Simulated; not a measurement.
System: K₂Te, space group Fm-3m (No. 225).

Input file:
```
crystal:
  lattice:
    - [0.0, 4.0908499091, 4.0908499091]
    - [4.0908499091, 0.0, 4.0908499091]
    - [4.0908499091, 4.0908499091, 0.0]
  atoms:
    - { symbol: K, position: [0.75, 0.75, 0.75] }
    - { symbol: K, position: [0.25, 0.25, 0.25] }
    - { symbol: Te, position: [0.0, 0.0, 0.0] }
kpoints:
  mp_grid: { grid: [4, 4, 4] }
hamiltonian:
  xc: r2scan
scf:
  occupations: { method: fixed }
dielectric: {}
```

Run as:
```bash
dft run input.yaml --threads 2 --pin off --max-ram 29491MiB --backend cpu --events-out ev --progress --plain --runs-dir out
```

Calculation: Born effective charges by linear response at the zone centre, in units of the proton charge, Cartesian axes of the given cell; DFT, r2SCAN, plane waves, PAW. Level: r2SCAN, no spin polarisation.

- periodic directions: 3
- potentials: PAW
- wave cutoff: 500 eV
- k mesh: 4×4×4

What does the calculation give for the mean Born effective charge of each atom? The cases: K 1; K 2; Te.

The largest in size is that of Te, −1.90 e, and the charges add up to 0.00 e. The charges are isotropic.

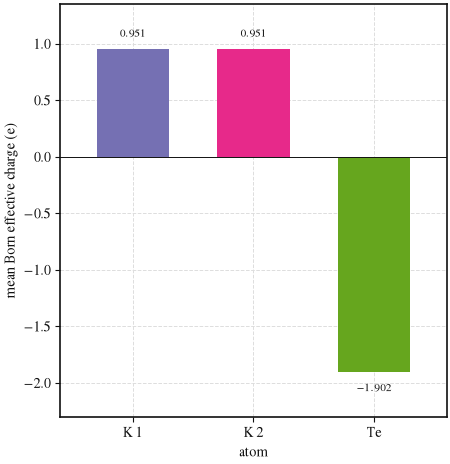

Cost: the run behind this (3 atoms in its input) needed 66 s of wall time on 2 threads of AMD EPYC 7R13 (Zen 3), with a peak memory of 1.7 GiB. The host was shared, so the time is rough. The program was a development build.
